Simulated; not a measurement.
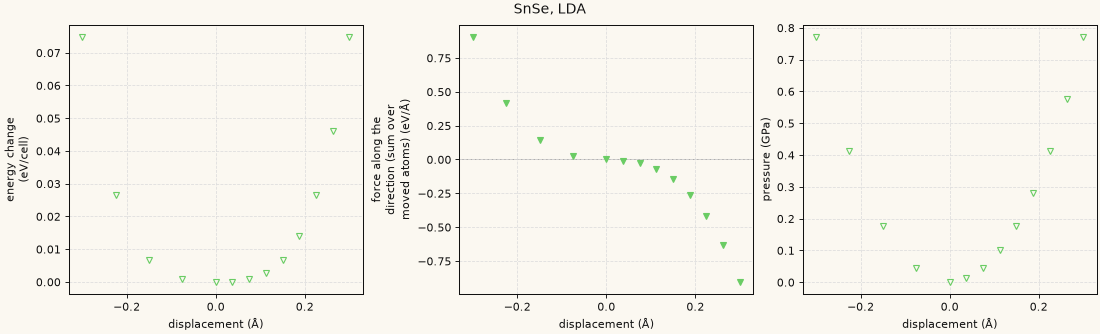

The plot gives the computed energy change, force along the direction (sum over moved atoms) and pressure against displacement for SnSe, space group P4/nmm (No. 129).

Starting cell:
```xyz
4
Lattice="4.1899 0.0000 0.0000 0.0000 4.1899 0.0000 0.0000 0.0000 10.9796" Properties=species:S:1:pos:R:3 pbc="T T T"
Sn    2.0949    0.0000    4.1521
Sn    0.0000    2.0949    6.8275
Se    2.0949    0.0000    6.8269
Se    0.0000    2.0949    4.1527
```

How it was computed, with an electronic-structure code: all atoms of one element of a crystal moved along a line, all else fixed, by plane-wave density functional theory with PAW datasets, free energies less that of the undisturbed cell, pressure positive in compression; scalar-relativistic. Level: LDA, no spin polarisation.

- wave cutoff: 420 eV
- k mesh: 6×6×4
- occupations: Gaussian
- smearing width: 0.05 eV
- k shift: (0, 0, 0) (mesh steps)
- start: relaxed
- moved element: Sn
- direction: (0.7071, 0.7071, 0) (Cartesian unit vector)

The points at displacement −0.225, −0.075, 0.15 and 0.3 follow from computed ones by symmetry.

Where is the energy change lowest, and are there other minima?

The lowest computed point is at displacement 0.0000 Å (0.0000 eV/cell), in a single well.

What does the force along the direction (sum over moved atoms) do across the range?

It falls from 0.90 eV/Å at displacement −0.3000 Å to −0.90 eV/Å at 0.3000 Å, and changes sign near 0.000 Å.

The computed values:

```csv
displacement (Å),energy change (eV/cell),force along the direction (sum over moved atoms) (eV/Å),pressure (GPa)
-0.3000,0.0748,0.90,0.771
-0.2250,0.0266,0.42,0.414
-0.1500,0.0066,0.15,0.178
-0.0750,0.0008,0.03,0.045
0.0000,0.0000,0.00,0.001
0.0375,0.0001,-0.01,0.012
0.0750,0.0008,-0.03,0.045
0.1125,0.0026,-0.07,0.100
0.1500,0.0066,-0.15,0.178
0.1875,0.0140,-0.26,0.282
0.2250,0.0266,-0.42,0.414
0.2625,0.0462,-0.63,0.576
0.3000,0.0748,-0.90,0.771
```

Timing: 9 of the runs behind this (LDA single point; inputs of 4 atoms) took 15 to 27 s of wall time each (median 21 s), on one thread of Intel Xeon Platinum 8259CL (Skylake/Cascade Lake). Launch command: `dft run input.yaml --threads 1 --pin off --max-ram 2560MiB --backend cpu --events-out ev --progress --plain --runs-dir out`. The hosts were shared, so the times are rough. The program was a development build.
